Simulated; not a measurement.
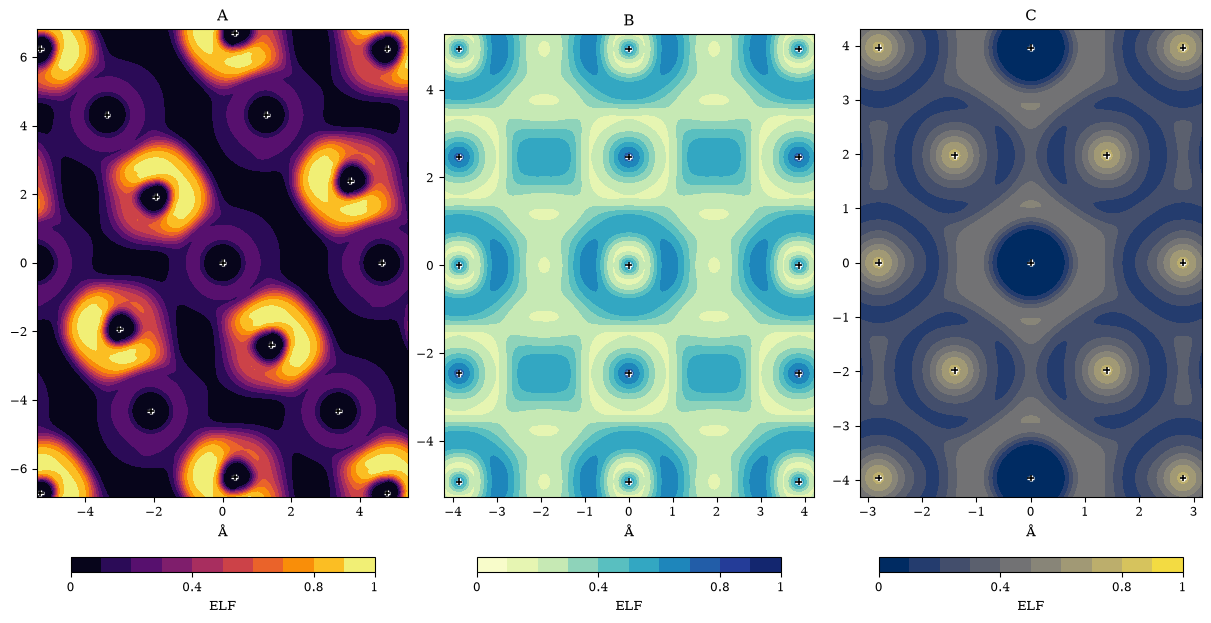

The electron localisation function of 3 systems, each on a plane through atoms (crosses mark nuclei in the plane).

Level of theory: DFT r2SCAN, scalar-relativistic, plane waves, PAW.

System 1: InP$_{3}$, the (110) plane of the conventional cell. Space group R3m; changed on purpose from its base cell (all In atoms moved -0.250 Å, as atom 1 along Cartesian [0 0 1]); not relaxed (largest force 1.1 eV/Å).

System 2: AlNi$_{3}$, the (101) plane of the conventional cell. Space group Fm-3m; a structure from a database of computed crystals, not necessarily the ambient phase; the program warned that a starting moment wasn't kept; spin-polarised, but the moments vanished.

System 3: SiNi$_{2}$, the (100) plane of the calculation cell. Space group P6₃/mmc; computed without spin polarisation.

```xyz
12
Lattice="-1.9348 -3.3511 0.0000 1.9348 -3.3511 0.0000 0.0000 0.0000 9.8536" Properties=species:S:1:pos:R:3 pbc="T T T"
Si    0.0000   -4.4682    3.6951
Si    0.0000   -4.4682    8.6219
Si    0.0000   -2.2341    1.2317
Si    0.0000   -2.2341    6.1585
Ni    0.0000    0.0000    4.9268
Ni    0.0000    0.0000    0.0000
Ni    0.0000    0.0000    2.4634
Ni    0.0000    0.0000    7.3902
Ni    0.0000   -4.4682    1.2317
Ni    0.0000   -4.4682    6.1585
Ni    0.0000   -2.2341    3.6951
Ni    0.0000   -2.2341    8.6219
```

### Match each panel to its system.

Panel A is system 1, InP$_{3}$: the plane holds In and P. In–P (2.56 Å): the ELF peaks at about 0.90 in the valence shell of P, 0.8 Å from its nucleus, and is about 0.60 at the midpoint. Panel B is system 3, SiNi$_{2}$: the plane holds Si and Ni. Si–Ni (2.46 Å): the ELF peaks at about 0.60 in the valence shell of Si, 1.0 Å from its nucleus, and is about 0.40 at the midpoint. Panel C is system 2, AlNi$_{3}$: the plane holds Al and Ni. Al–Ni (2.43 Å): the ELF is about 0.40 at the midpoint.

Timing: 3 timed runs behind this (r2SCAN single point; inputs of 4 to 12 atoms) took 17 s to 3.4 min of wall time each, on 1 to 2 threads of virtual AMD Turin (Zen 5). Launch command of the longest: `dft run input.yaml --threads 1 --pin off --max-ram 2560MiB --backend cpu --events-out ev --progress --plain --runs-dir out`. The hosts were shared, and the program was a development build.
